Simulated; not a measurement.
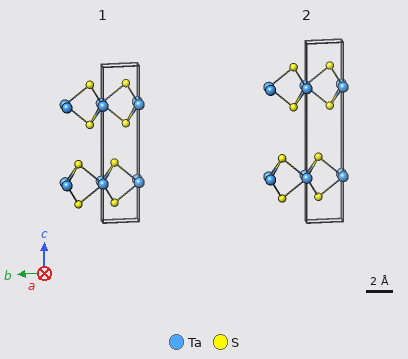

Two geometries of solid TaS2 (built on the TaS2-type type), drawn at one scale. One is the start of a relaxation, the other its converged end. Style: ball-and-stick. Shown: the cell of the calculation, repeated 1 × 2 × 1 with one cell outlined, from a free direction.

Theory: DFT PBE, scalar-relativistic, plane waves, PAW. Settings: plane-wave cutoff 420 eV; k-point mesh 10 × 10 × 4; occupations gaussian; smearing width 0.05 eV; collinear spin; cell and atoms relaxed; force threshold 0.01 eV/Å; at most 60 steps.

Question: Which geometry has the lower energy?

Answer: Structure 2 is the relaxed one. The energy falls by 13.1 meV per atom in 9 accepted moves (11 points after the start). The largest force component goes from 0.00097 to 0.00082 eV/Å. Pressure: 1.69 GPa at the start and 0.01 GPa at the end. At 2 points the geometry stayed and the basis and grid were re-selected for the new cell (energy shift of 1.0 meV per atom at most each time). The largest moves relative to the cell, 0.24 Å, are those of S atoms. Ta stays in place. The volume changes by +16.3 %, with a = b 3.325 → 3.342 Å (+0.5 %), c 12.137 → 13.969 Å (+15.1 %). Near-neighbour distances that change, for instance: Ta–Ta 3.325 → 3.342 Å, S–Ta 2.476 → 2.483 Å. The space group stays P6_3/mmc (No. 194). Cost: 43 s on 4 threads of Intel(R) Xeon(R) 6975P-C (Granite Rapids), on a shared host, peak memory 0.7 GiB.

Limits of the set-up: layers or molecules are held without a dispersion correction, so their spacing is unreliable.
